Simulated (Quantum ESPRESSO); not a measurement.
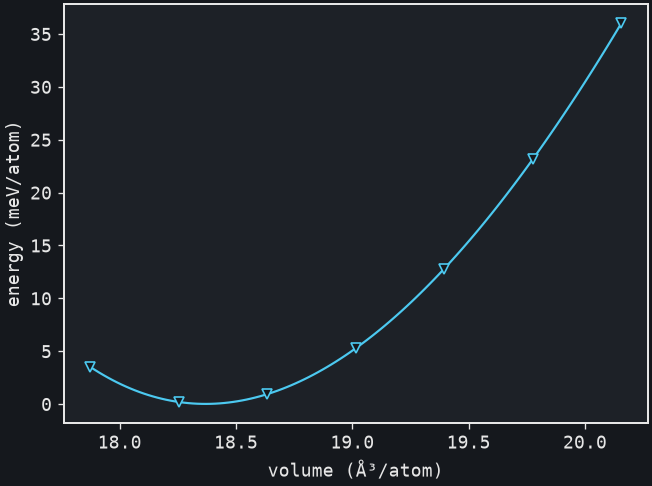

Plotted: energy against volume for Ge, space group Imma (No. 74).

The given structure:
```
CELL_PARAMETERS angstrom
-2.49590 2.65086 1.43695
2.49590 -2.65086 1.43695
2.49590 2.65086 -1.43695
ATOMIC_POSITIONS crystal
Ge 0.31406 0.06406 0.25000
Ge 0.68594 0.93594 0.75000
```

Computed with Quantum ESPRESSO 7.5: plane-wave DFT, no spin polarisation; energies at scaled volumes of the given cell, shape and fractions fixed, counted from the fit's minimum, third-order Birch-Murnaghan fit. Level: PBEsol.

k mesh 11×11×11; occupations Fermi–Dirac; smearing width 0.05 eV; potentials GBRV 1.5 PBEsol; wave cutoff 612.3 eV; density cutoff 4898 eV.

From this curve and the settings, what does the calculation give for the pressure at the same points?

The pressure falls from 2.15 GPa at volume 17.87 Å³/atom to −6.06 GPa at 20.16 Å³/atom, and changes sign near 18.33 Å³/atom.

| volume (Å³/atom) | pressure (GPa) |
| --- | --- |
| 17.87 | 2.15 |
| 18.25 | 0.34 |
| 18.63 | −1.27 |
| 19.01 | −2.69 |
| 19.39 | −3.95 |
| 19.78 | −5.07 |
| 20.16 | −6.06 |

Limits of the calculation: the atomic fractions, and in a volume scan the shape, are frozen while scaling, which makes layered, chain and framework solids too stiff.

Run time: the PBEsol equation of state behind this (2 atoms in its input) took 3.3 min of wall time on 2 MPI ranks of Arm Neoverse V2. The command was `OMP_NUM_THREADS=1 mpirun -n 2 pw.x -nk 2 -in pw.in > pw.out`. The host was shared with other jobs, which can slow a run.
